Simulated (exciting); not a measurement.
System: W.

The calculation's input:

```
<input>
  <title>W</title>
  <structure speciespath="./" tshift="false">
    <crystal scale="1">
      <basevect>-2.919250807048 3.052051310456 3.082190552418</basevect>
      <basevect>2.969035641801 -2.920093624900 3.000017701615</basevect>
      <basevect>2.920942111930 2.921786819507 -2.950232866861</basevect>
    </crystal>
    <species speciesfile="W.xml" rmt="2.3">
      <atom coord="0.010931000000 0.007703000000 0.022973000000"/>
    </species>
  </structure>
  <groundstate do="fromscratch" ngridk="12 12 12" rgkmax="9" gmaxvr="14" lmaxapw="10" lmaxmat="10" lmaxvr="8" xctype="GGA_PBE" stype="Fermi Dirac" swidth="0.00183747" nempty="12" ValenceRelativity="iora*" epsengy="1e-05" epspot="1e-05" maxscl="60" tforce="true" outputlevel="normal"/>
  <properties>
    <chargedensityplot>
      <plot3d>
        <box grid="14 14 14">
          <origin coord="0 0 0"/>
          <point coord="1 0 0"/>
          <point coord="0 1 0"/>
          <point coord="0 0 1"/>
        </box>
      </plot3d>
    </chargedensityplot>
    <elfplot>
      <plot3d>
        <box grid="14 14 14">
          <origin coord="0 0 0"/>
          <point coord="1 0 0"/>
          <point coord="0 1 0"/>
          <point coord="0 0 1"/>
        </box>
      </plot3d>
    </elfplot>
    <exccplot>
      <plot3d>
        <box grid="14 14 14">
          <origin coord="0 0 0"/>
          <point coord="1 0 0"/>
          <point coord="0 1 0"/>
          <point coord="0 0 1"/>
        </box>
      </plot3d>
    </exccplot>
  </properties>
</input>
```

Command:

```sh
OMP_NUM_THREADS=1 exciting_smp
```

Below, planes, directions and counts refer to the conventional cell (a = 2.69 Å, b = 2.72 Å, c = 2.77 Å, α = 108.09°, β = 109.14°, γ = 109.53°).

Space group P-1.

Method: Kohn-Sham DFT of a periodic cell, PBE, all-electron LAPW+lo, shipped species files in exciting sodium.

**What will maps of the electron density and electron localisation function show?**

W–W (2.72 Å): the density is about 0.44 e/Å³ at the midpoint; the ELF is about 0.35 at the midpoint.
W–W (2.77 Å): ρ is about 0.4 e/Å³ halfway; the ELF is about 0.35 at the midpoint.

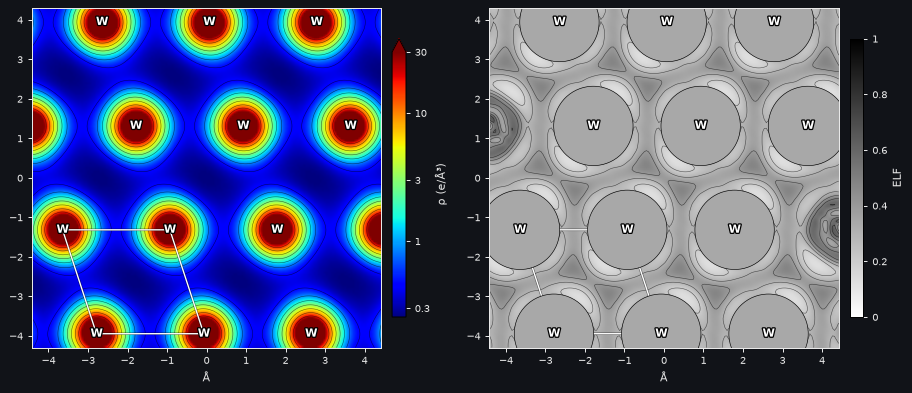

Computed electron density and electron localisation function on the (100) plane of the conventional cell, in this order. Grey discs cover the atomic cores in the ELF map. 

The calculation treats all electrons.

Cost: the PBE single point behind this needed 12 min of wall time on one thread of Arm Neoverse V2. The host was shared with other jobs.
